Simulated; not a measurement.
**CsCaF3: a failed or faulty run and its cure**

System: CsCaF3 (5 atoms in the cell).
Method of the first run: DFT, PBEsol, plane waves, PAW.

The structure derives from a Materials Project entry. The geometry comes from this level: r2SCAN. Text and figures count atoms from 1; the logs count them from 0 in places.

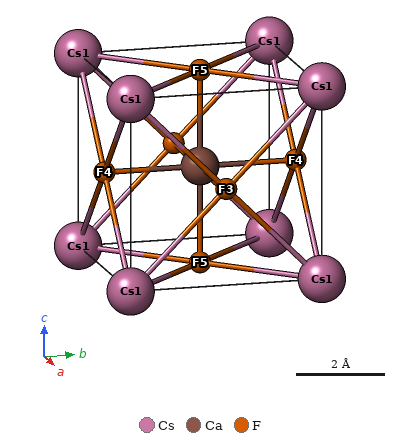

Fig. 1: The structure as given in the input (ball-and-stick view of the cell of the calculation, seen slightly off an axis; atoms are numbered from 1 in the order of the input). An atom can appear more than once, as a periodic image.

The input, the first run:
```yaml
crystal:
  lattice:
    - [4.5160911711, 0.0, 0.0]
    - [0.0, 4.5160911711, 0.0]
    - [0.0, 0.0, 4.5160911711]
  atoms:
    - { symbol: Cs, position: [0.0, 0.0, 0.0] }
    - { symbol: Ca, position: [0.5, 0.5, 0.5] }
    - { symbol: F, position: [0.0, 0.5, 0.5] }
    - { symbol: F, position: [0.5, 0.0, 0.5] }
    - { symbol: F, position: [0.5, 0.5, 0.0] }
kpoints:
  mp_grid: { grid: [4, 4, 4] }
hamiltonian:
  xc: pbesol
scf:
  occupations: { method: fixed }
  n_extra_bands: 5000
output:
  forces: true
  stress: true
  eigenvalues: true
```

Launched with:
```bash
dft run input.yaml --threads 4 --pin off --max-ram 4608MiB --backend cpu --events-out ev --progress --plain --runs-dir out
```

Hardware: 4 threads of Arm Neoverse V1, 112 GiB of memory available, shared host.

Output (the first run):
```
Error: inconsistent input (scf.n_extra_bands, basis.ecutwfc, kpoints): n_bands = 5020 exceeds the smallest per-k basis n_pw = 1772 (k-point 5, counted from 0 among those solved) — raise basis.ecutwfc or lower scf.n_extra_bands
```

What should be changed in this input?

Some settings of this run were drawn to be unusual or wrong. The program refused the input: “inconsistent input (scf.n_extra_bands, basis.ecutwfc, kpoints): n_bands = 5020 exceeds the smallest per-k basis n_pw = 1772 (k-point 5, counted from 0 among those solved) — raise basis.ecutwfc or lower scf.n_extra_bands”

A run of the same system that converges differs from this input as follows (lines with − go, lines with + come):
```diff
-  n_extra_bands: 5000
+  n_extra_bands: 5
```

Output, shortened to warnings, some set-up lines, iterations and results (the second run):
```
Basis set: ecut = 420 eV, 1791 PW (Γ), exchange–correlation on 64×64×64 points (8 copies of the dense FFT grid, shifted against one another)
Symmetry: 48 space group operations
k-points: 10 of 64
Initial density: superposition of atomic densities (neutral atoms: chi_scale 0, normalization atom), corrected by the library's trained network
[...]
SCF iter   1: F=—  HF=-9789.897556 eV  |F-HF|=—  |Δ(HF+E_count)|=         —  Δρ=1.19e-2  dr2=8.49e-2  ethr=1.77e-3  ⟨swp⟩=5.2  Hψ=1022  notcnv=0  defer=23
SCF iter   2: F=—  HF=-9789.875589 eV  |F-HF|=—  |Δ(HF+E_count)|=   2.20e-2  Δρ=3.12e-3  dr2=4.02e-3  ethr=2.12e-4  ⟨swp⟩=2.1  Hψ=538  notcnv=0  defer=24
SCF iter   3: F=—  HF=-9789.874677 eV  |F-HF|=—  |Δ(HF+E_count)|=   9.11e-4  Δρ=7.99e-4  dr2=4.44e-4  ethr=1.01e-5  ⟨swp⟩=2.3  Hψ=395  notcnv=0  defer=25
SCF iter   4: F=—  HF=-9789.874780 eV  |F-HF|=—  |Δ(HF+E_count)|=   1.02e-4  Δρ=1.40e-4  dr2=1.44e-5  ethr=1.11e-6  ⟨swp⟩=2.1  Hψ=467  notcnv=0  defer=26
SCF iter   5: F=—  HF=-9789.874031 eV  |F-HF|=—  |Δ(HF+E_count)|=   7.49e-4  Δρ=2.38e-5  dr2=3.30e-7  ethr=3.60e-8  ⟨swp⟩=2.0  Hψ=430  notcnv=0  defer=19
SCF iter   6: F=-9789.874031 eV  HF=-9789.874031 eV  |F-HF|=9.92e-9  |Δ(HF+E_count)|=   4.95e-7  Δρ=4.62e-6  dr2=1.06e-8  ethr=2.50e-10  ⟨swp⟩=11.2  Hψ=1569  notcnv=0
SCF 1 converged in 6 iterations: F = -9789.874031 eV  dr2 = 1.06e-8
SCF converged after 6 iterations
Free energy (F): -9789.874031 eV
Harris-Foulkes:  -9789.874031 eV  (|F-HF|=9.92e-9)
Internal energy: -9789.874031 eV  (E = F + TS)
E sigma→0 (E₀):  -9789.874031 eV
Fermi energy:    2.577841 eV
--- Per-component energies (eV) ---
  E_band       = -252.332639
  E_kinetic    = 1041.462052
  E_local      = -2873.825398  (includes V_loc(G=0)·N_el)
  E_nonlocal   = 316.868643
  E_hartree    = 1075.625719
  E_xc         = -547.261671
  E_vxc        = -604.413558  (∫ρ·V_xc dr)
  E_paw        = -6401.023727  (= ΣΔE_a)
  E_vpaw       = -283.678045  (= ΣTr[D̂ρ^β])
  E_aug_tail   = 0.006129  (compensation charges beyond the density's cutoff)
  E_ewald      = -2402.116060
  E_core_change = 0.390282  (= ΣΔE_core)
  E_smearing   = -0.000000  (= −TS)
  E_closure    = 0.000000  (closes the sum)
  Σ components = -9789.874031   (vs F -9789.874031, Δ=0.00e0)
--- Forces (eV/Å), atoms counted from 1 ---
  atom   1  Cs    -0.00000000    -0.00000000    -0.00000000
  atom   2  Ca     0.00000000    -0.00000000     0.00000000
  atom   3  F      0.00000000    -0.00000000     0.00000000
  atom   4  F     -0.00000000    -0.00000000     0.00000000
  atom   5  F     -0.00000000    -0.00000000     0.00000000
  max |Σ_I F_I| component: 3.81e-29 eV/Å
--- Stress (GPa, compression-positive) ---
       -0.768169      -0.000000       0.000000
       -0.000000      -0.768169       0.000000
        0.000000       0.000000      -0.768169
  P = ⅓ Tr σ = -0.7682 GPa (-7.682 kbar)
```

The two runs side by side:

| quantity | the first run | the second run |
| --- | --- | --- |
| outcome | refused | converged |
| free energy per atom (eV) | – | −1957.9748 |
| gap on the mesh (eV) | – | 7.00 |
| pressure (GPa) | – | −0.77 |
| volume per atom (Å³) | – | 18.42 |
| largest force (eV/Å) | – | 0.000 |
| SCF iterations | – | 6 |
| irreducible k-points | – | 10 |
| plane waves at Γ | – | 1791 |
